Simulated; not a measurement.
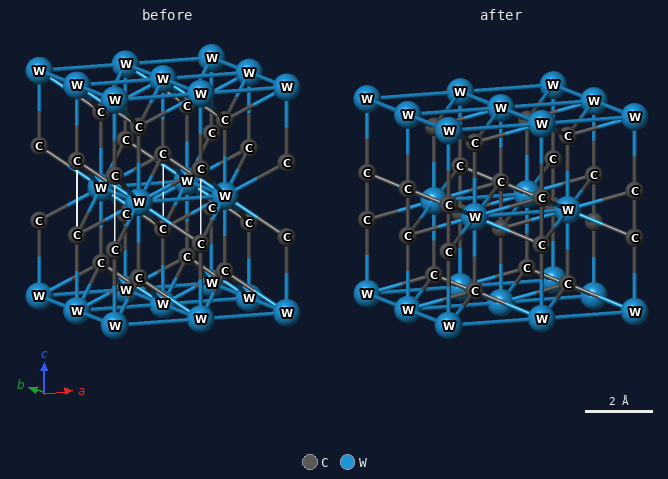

The structure of crystalline WC2 (a generated structure, set up in I4/mmm) (coarse preliminary run) before (left) and after (right) a relaxation, at one scale.

The picture is a ball-and-stick view of the conventional cell (2 times the calculation's cell), repeated 2 × 2 × 1 with one cell outlined, seen slightly off an axis. Lengths and directions refer to the drawn axes.

Case: Si → C on all its sites, cell and atoms relaxed.

Theory: DFT PBE, scalar-relativistic, plane waves, PAW. (plane-wave cutoff 420 eV; k-point mesh 10 × 10 × 10; occupations gaussian; smearing width 0.1 eV; no spin polarisation; cell and atoms relaxed; force threshold 0.05 eV/Å; at most 60 steps)

Describe what moved and what it gained.

Answer. The largest moves relative to the cell, 0.27 Å, are those of C atoms. W stays in place. The volume changes by +0.9 %, with a = b 2.829 → 3.057 Å (+8.1 %), c 6.891 → 5.956 Å (−13.6 %). Some distances before and after: C–C 2.280 → 1.431 Å, W–W 2.829 → 3.057 Å, C–W 2.306 → 2.263 Å. New near contacts form: C–C (2.28 → 1.43 Å). Among the angles between lasting bonds that change: W–C–W 120.6° → 143.4°, W–C–W 119.7° → 108.3°, W–C–W 75.8° → 84.3°. The space group stays I4/mmm (No. 139). The energy falls by 191 meV per atom in 11 accepted moves (15 points after the start). The largest force component goes from 0.74 to 0.00038 eV/Å. Pressure: −9.40 GPa at the start and 0.05 GPa at the end. The line search rejected the trial steps at points 5, 9 of the run, counted from 0. At 2 points the geometry stayed and the basis and grid were re-selected for the new cell (energy shift of 4.4 meV per atom at most each time).

Cost: a run of the PBE cell relaxation behind this (3 atoms in its input) took 44 s of wall time on one thread of virtual AMD Turin (Zen 5), with a peak memory of 0.39 GiB. The command was `dft run input.yaml --threads 1 --pin off --max-ram 2560MiB --backend cpu --events-out ev --progress --plain --runs-dir out`. The host was shared, and the program was a development build.
